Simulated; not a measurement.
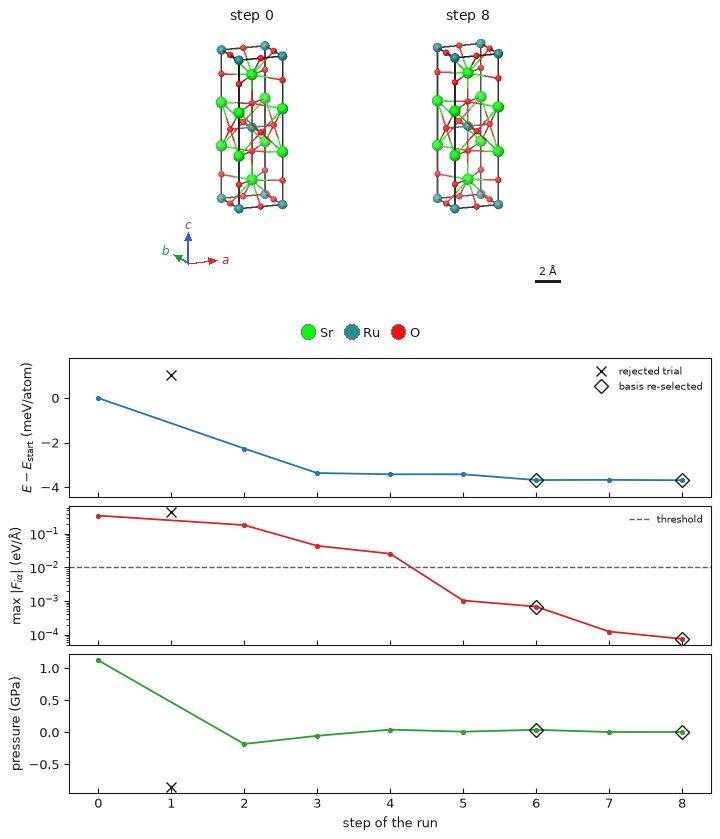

First and last geometry of a relaxation of solid Sr2RuO4 (built on the database type), with the history of the run. The picture is a ball-and-stick view of the conventional cell (2 times the calculation's cell), seen slightly off an axis. Lengths and directions refer to the drawn axes.

Case: structure listed in a database for this formula (I4/mmm, No. 139).

Method: DFT PBE, scalar-relativistic, plane waves, PAW. Settings: plane-wave cutoff 420 eV; k-point mesh 14 × 14 × 14; occupations gaussian; smearing width 0.1 eV; collinear spin; cell and atoms relaxed; force threshold 0.01 eV/Å; at most 80 steps.

Question: Read the history and describe the run.

Answer: It converged. The energy falls by 3.7 meV per atom in 5 accepted moves (8 points after the start). Largest force component: 0.35 eV/Å at the start, under 0.0001 eV/Å at the end. The pressure goes from 1.13 to 0.01 GPa. The line search rejected the trial step at point 1 of the run. The SCF was repeated twice at an unchanged geometry on a basis and grid sized afresh for the cell, which shifted the energy by 0.3 meV per atom at most. The largest moves relative to the cell, 0.026 Å, are those of Sr atoms. By element the largest moves are Sr 0.026 Å, O 0.012 Å. Ru stays in place. Cell: a = b 3.901 → 3.880 Å (−0.5 %), c 12.681 → 12.880 Å (+1.6 %). Volume +0.5 %. Some distances before and after: O–Ru 2.050 → 2.093 Å, O–Sr 2.686 → 2.717 Å, Ru–Sr 3.320 → 3.338 Å, O–Sr 2.766 → 2.750 Å. The space group stays I4/mmm (No. 139).

```tsv
step	E − E(0), meV/atom	largest force component, eV/Å	pressure, GPa	volume, Å³/atom	note
0	0.00	0.3467	1.13	13.784	
1	1.05	0.4375	-0.85	13.964	rejected
2	-2.26	0.1810	-0.18	13.863	
3	-3.36	0.0439	-0.05	13.849	
4	-3.41	0.0255	0.04	13.840	
5	-3.41	0.0010	0.01	13.848	
6	-3.67	0.0007	0.04	13.848	same geometry, new basis
7	-3.66	0.0001	0.01	13.852	
8	-3.68	0.0001	0.01	13.852	same geometry, new basis
```

A run of the PBE cell relaxation behind this (7 atoms in its input) took 27 min on one thread of Arm Neoverse V2, with a peak memory of 1.3 GiB. The command was `dft run input.yaml --threads 1 --pin off --max-ram 2560MiB --backend cpu --events-out ev --progress --plain --runs-dir out`. The host was shared, so the time is rough. The program was a development build.
